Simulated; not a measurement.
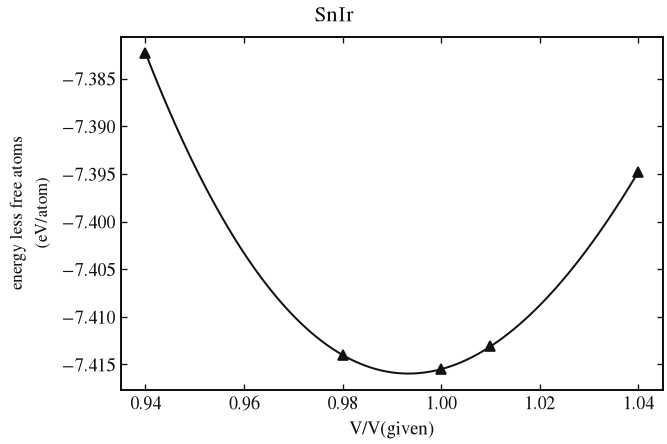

The picture above shows the energy less free atoms against V/V(given) for SnIr, space group P6_3/mmc (No. 194).

Structure:
```cif
data_structure
_symmetry_space_group_name_H-M 'P 1'
_symmetry_Int_Tables_number 1
_cell_length_a 3.9800
_cell_length_b 3.9800
_cell_length_c 5.6300
_cell_angle_alpha 90.000
_cell_angle_beta 90.000
_cell_angle_gamma 120.000
_cell_volume 77.23
loop_
_atom_site_label
_atom_site_type_symbol
_atom_site_fract_x
_atom_site_fract_y
_atom_site_fract_z
_atom_site_occupancy
Sn1 Sn 0.33333 0.66667 0.25000 1
Sn2 Sn 0.66667 0.33333 0.75000 1
Ir1 Ir 0.00000 0.00000 0.00000 1
Ir2 Ir 0.00000 0.00000 0.50000 1
```

Method: periodic Kohn-Sham DFT of a crystal at fixed atoms, scaled to the stated factor times the given cell; pressure positive in compression, energy less spherical unpolarised free atoms. Level: PBEsol.

- method: all-electron LAPW
- relativity: scalar
- k mesh: 11×11×7
- occupations: Fermi–Dirac
- smearing width: 0.05 eV
- basis error target: 1 (meV/atom)
- nucleus: Gaussian

V(given) is 19.31 Å³/atom.

From this curve and the settings, what does the calculation give for the pressure at the same points?

The pressure falls from 11.1 GPa at V/V(given) 0.94 to −7.2 GPa at 1.04, and changes sign near 0.99.

```tsv
V/V(given)	pressure (GPa)
0.94	11.1
0.98	2.4
1.00	-1.2
1.01	-2.8
1.04	-7.2
```

Caveats: no spin-orbit coupling on heavy atoms; the atomic fractions, and in a volume scan the shape, are frozen while scaling, which makes layered, chain and framework solids too stiff.

Run times: 5 timed runs behind this (inputs of 4 atoms) needed 2.2 to 4.3 min of wall time each (median 2.3 min), on one thread of Arm Neoverse V2. Launch command: `dft run input.yaml --threads 1 --pin off --max-ram 4096MiB --backend cpu --events-out ev --progress --plain --runs-dir out`. The hosts were shared, and the program was a development build.
